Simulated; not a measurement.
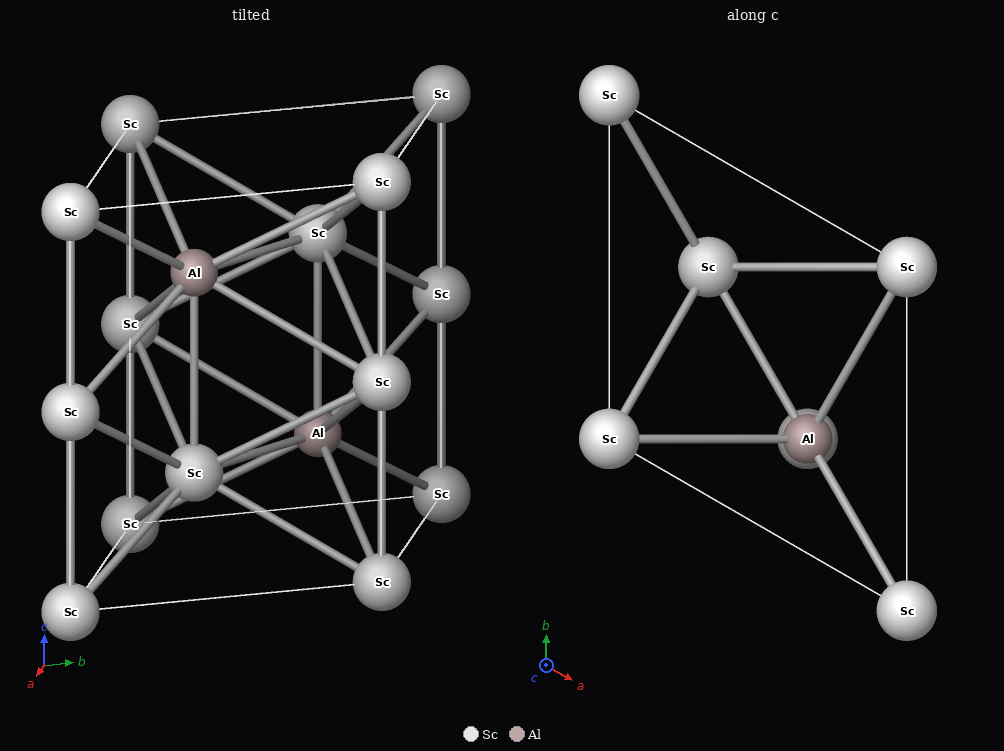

We look at a ball-and-stick model of the crystal slightly off an axis and along the c axis. The box is the conventional unit cell; atoms on or close to its faces, edges and corners are drawn wherever they repeat. Cell: a = 4.90 Å, b = 4.90 Å, c = 6.16 Å, α = 90.00°, β = 90.00°, γ = 120.00°.

Provenance: a structure listed in the Materials Project. Earlier steps of the study may have refined or changed the cell and positions. It went into a calculation with the program.

Q: State composition, symmetry and coordination.

A: It has the composition Sc2Al. Its lattice is primitive hexagonal, its space group P6_3/mmc (No. 194). Its structure type: Ni₂In type. One cell contains 4 Sc, 2 Al, 6 atoms in all. Al is coordinated by eleven Sc at about 2.8 to 3.2 Å. Sc takes two kinds of site: 2a with eight Sc and six Al (about 3.1 to 3.2 Å to Sc, 3.2 Å to Al); 2d with six Sc and five Al (about 3.2 Å to Sc, 2.8 to 3.1 Å to Al). The bonds build a three-dimensional framework.

Calculation details: DFT PBE, scalar-relativistic, plane waves, PAW; E_cut = 420 eV, Brillouin-zone sampling on a 12×12×6 mesh, Gaussian smearing of 0.1 eV, no spin polarisation.

Q: What does the calculation say: metal or gapped?

A: No gap: in this calculation bands cross the Fermi level.

Q: List the Bader charges.

A: Sc +1.07 e; Al -2.13 e.

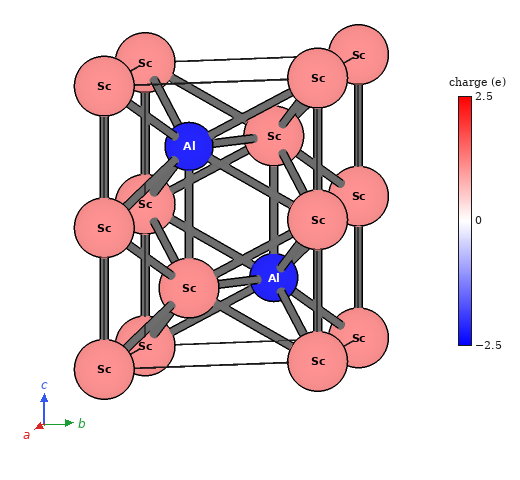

The atoms coloured by those charges. The run's cell of 6 atoms is drawn.

Q: Does this geometry sit at a stationary point of the energy?

A: Yes. All forces vanish to within 0.01 eV/Å. The pressure is 0.0 GPa, close to zero.

Run time: the PBE single point behind this (6 atoms in its input) took 90 s of wall time on one thread of Intel Xeon Platinum 8488C (Sapphire Rapids), with a peak memory of 0.75 GiB. Command: `dft run input.yaml --threads 1 --pin off --max-ram 2560MiB --backend cpu --events-out ev --progress --plain --runs-dir out`. The host was shared with other jobs. The program was a development build.
